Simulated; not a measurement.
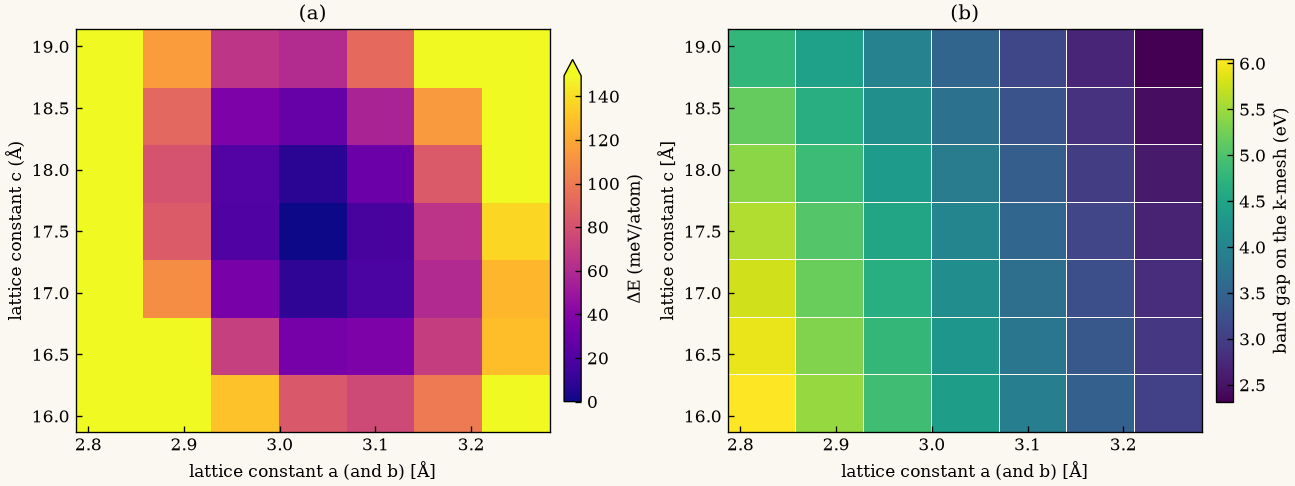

Al2O3 (R3m, No. 160; 5 atoms in the cell). The energy is mapped over the lattice constants a and c of the conventional cell. Coordinates scanned: (1) lattice constant a (and b); (2) lattice constant c. Nothing is relaxed (fractional coordinates fixed). The grid has 7 × 7 points. Energies: meV/atom, counted from the lowest grid point. All numbers below come from DFT PBE, scalar-relativistic, plane waves, PAW. Settings: cutoff 520 eV, k-mesh 9×9×9, gaussian smearing 0.05 eV, no spin polarisation.

Panel (a) is the energy and panel (b) the computed band gap on the k-mesh on the same grid.

The picture shows one coloured cell a grid point, one colour for all values above the top of the scale.

How does the band gap on the k-mesh vary over the map, and what is it at the lowest grid point?

It runs from 2.32 eV at lattice constant a (and b) = 3.247 Å, lattice constant c = 18.91 Å to 6.04 eV at lattice constant a (and b) = 2.822 Å, lattice constant c = 16.11 Å. At the lowest grid point, lattice constant a (and b) = 3.034 Å, lattice constant c = 17.51 Å, it is 4.01 eV.

| lattice constant c ↓, lattice constant a (and b) → | 2.822 | 2.893 | 2.964 | 3.034 | 3.105 | 3.176 | 3.247 |
| --- | --- | --- | --- | --- | --- | --- | --- |
| 18.91 | 4.77 | 4.43 | 3.97 | 3.52 | 3.10 | 2.70 | 2.32 |
| 18.44 | 5.16 | 4.65 | 4.17 | 3.71 | 3.26 | 2.84 | 2.45 |
| 17.97 | 5.39 | 4.86 | 4.35 | 3.87 | 3.41 | 2.98 | 2.57 |
| 17.51 | 5.59 | 5.04 | 4.51 | 4.01 | 3.54 | 3.10 | 2.68 |
| 17.04 | 5.77 | 5.20 | 4.66 | 4.15 | 3.67 | 3.22 | 2.79 |
| 16.57 | 5.92 | 5.33 | 4.78 | 4.27 | 3.79 | 3.33 | 2.91 |
| 16.11 | 6.04 | 5.45 | 4.90 | 4.38 | 3.90 | 3.45 | 3.03 |

PAW datasets: the set soft_1.

The run behind this (5 atoms in its input) took 7.2 min on one thread of Intel Xeon Platinum 8259CL (Skylake/Cascade Lake). Command: `dft run input.yaml --threads 1 --pin off --max-ram 2048MiB --backend cpu --events-out ev --progress --plain --runs-dir out`. The host was shared with other jobs. The program was a development build.
